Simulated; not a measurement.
Consider Zr$_{3}$Hg.

Space group Pm-3n; the calculation finds a residual pressure of about 2 GPa at this fixed cell. Spin-orbit coupling, left out here, splits and shifts the levels of such heavy elements, by tenths of an eV up to several eV.

```xyz
8
Lattice="5.5600 0.0000 0.0000 0.0000 5.5600 0.0000 0.0000 0.0000 5.5600" Properties=species:S:1:pos:R:3 pbc="T T T"
Zr    1.3900    0.0000    2.7800
Zr    2.7800    4.1700    0.0000
Zr    4.1700    0.0000    2.7800
Zr    2.7800    1.3900    0.0000
Zr    0.0000    2.7800    4.1700
Zr    0.0000    2.7800    1.3900
Hg    0.0000    0.0000    0.0000
Hg    2.7800    2.7800    2.7800
```

Level of theory: DFT PBE, scalar-relativistic, plane waves, PAW.

### Which states lie at the band edges, or at the Fermi level if it is a metal?

The calculation finds no gap at the Fermi level. The states at the Fermi level: Zr 4d (90 %) by Löwdin projection on a minimal orbital set; in space Zr about 85 % and Hg about 15 %.

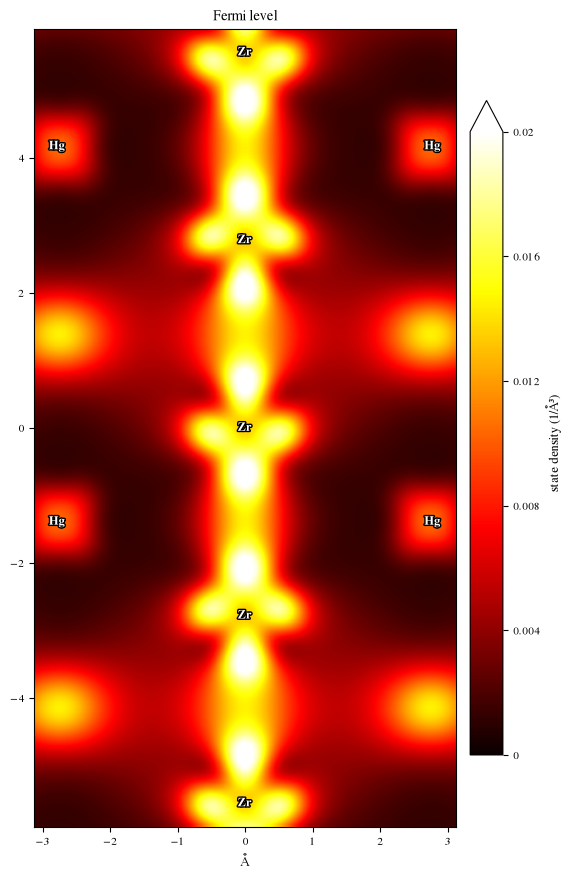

Computed densities of these states (window −0.25 to +0.25 eV about the Fermi level) on the (010) plane of the conventional cell.

In a PAW calculation such maps are meaningful between the atoms, not at the nuclei.

The run took 14 s on 2 threads of Intel(R) Xeon(R) Processor @ 2.70GHz (shared host), peak memory 0.59 GiB.
